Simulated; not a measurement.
Read the following structure.

```
CELL_PARAMETERS angstrom
2.84698 0.00000 0.00000
0.00000 2.84698 0.00000
0.00000 0.00000 7.15503
ATOMIC_POSITIONS crystal
Br 0.00000 0.00000 0.00000
Br 0.50000 0.50000 0.50000
```

Question: Give a crystallographic description of this input.

Answer: The element is bromine. The atoms follow space group I4/mmm (No. 139); the Bravais lattice is body-centred tetragonal. The cell holds two atoms. The neighbours of Br are four Br in a square planar arrangement at 2.85 Å. The contacts within bonding distance build Br layers parallel to (001).

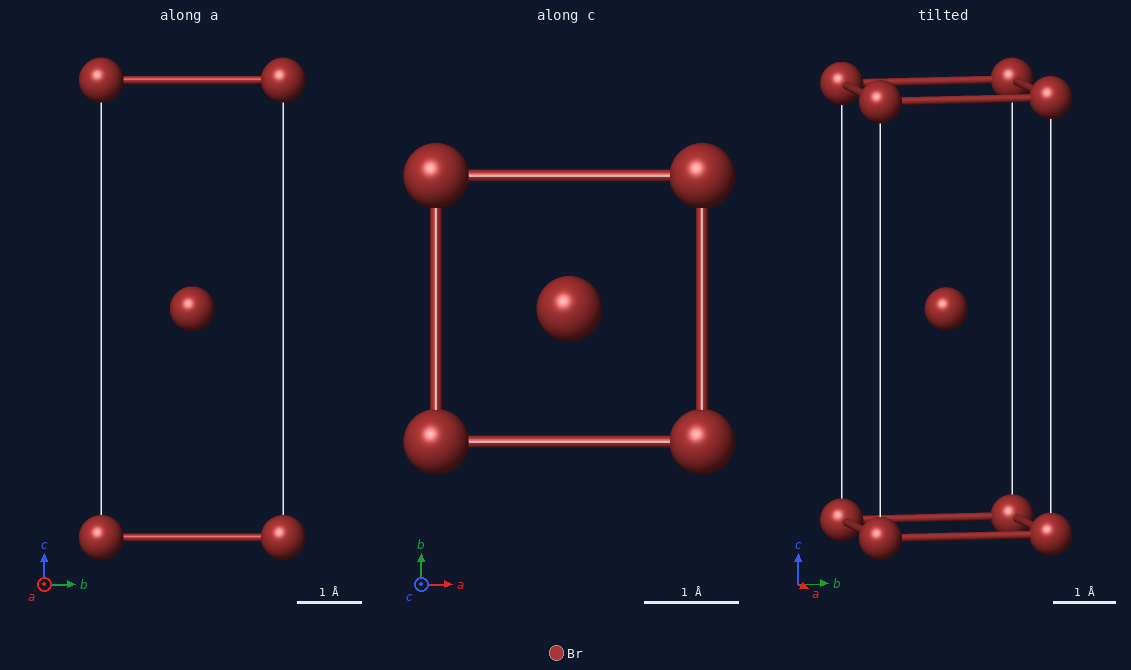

Shown here is a ball-and-stick view of the crystal, taken along the a axis, along the c axis and slightly off an axis. The edges of the conventional unit cell are marked. Colours: bromine brown.

Its origin is a structure listed in the Materials Project. The cell was then strained or its atoms displaced on purpose. It was run through an electronic-structure code as a DFT input.

The PBEsol single point behind this needed 7.4 s (wall time) on one thread (processor not recorded). The program was a development build.
